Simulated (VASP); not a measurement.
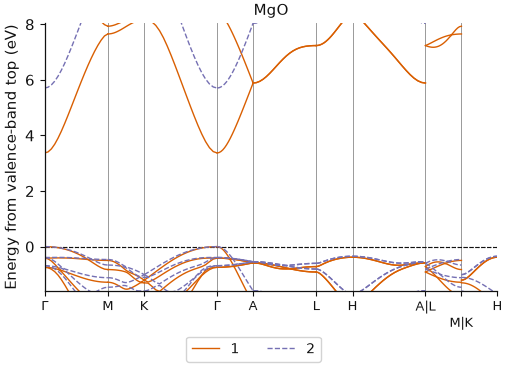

Band structures of wurtzite MgO, space group P6_3mc (No. 186), 4 atoms in the cell (a = 3.300 Å, c = 5.009 Å (hexagonal axes)), by two methods on the same cell. Each is counted from its own valence-band top.

Which curve is which? The methods: TB-mBJ, PBEsol.

Answer. 1 is PBEsol; 2 is TB-mBJ. PBEsol gives a gap of 3.37 eV along the path and TB-mBJ gives a gap of 5.71 eV along the path.

Settings. PBEsol: VASP PAW PBE potentials, release 64 (Mg, O), no spin polarisation, no spin-orbit coupling, 9×9×6 k mesh, 520 eV cutoff, Gaussian smearing of 0.02 eV (VASP 6.6.1). TB-mBJ: VASP PAW PBE potentials, release 64 (Mg, O), no spin polarisation, no spin-orbit coupling, 9×9×6 k mesh, 520 eV cutoff, Gaussian smearing of 0.02 eV (VASP 6.6.1).

The PAW data sets were made with another functional. The usual form of MgO is rocksalt. The cell was derived from a database entry in an earlier step, so it needn't be the measured one. LDA, GGA and most meta-GGA functionals understate gaps. TB-mBJ: this is a model potential built to give gaps, with no total energy.

Wall time of the runs with 4 atoms in the input: PBEsol band structure, 86 s; TB-mBJ band structure, 5.2 min. They ran on one MPI rank of AMD EPYC 9R45 (Zen 5). Launch command: `mpirun -np 1 vasp_std > vasp.out`. The times give a sense of scale, and aren't a controlled comparison. The hosts were shared, so the times are rough.
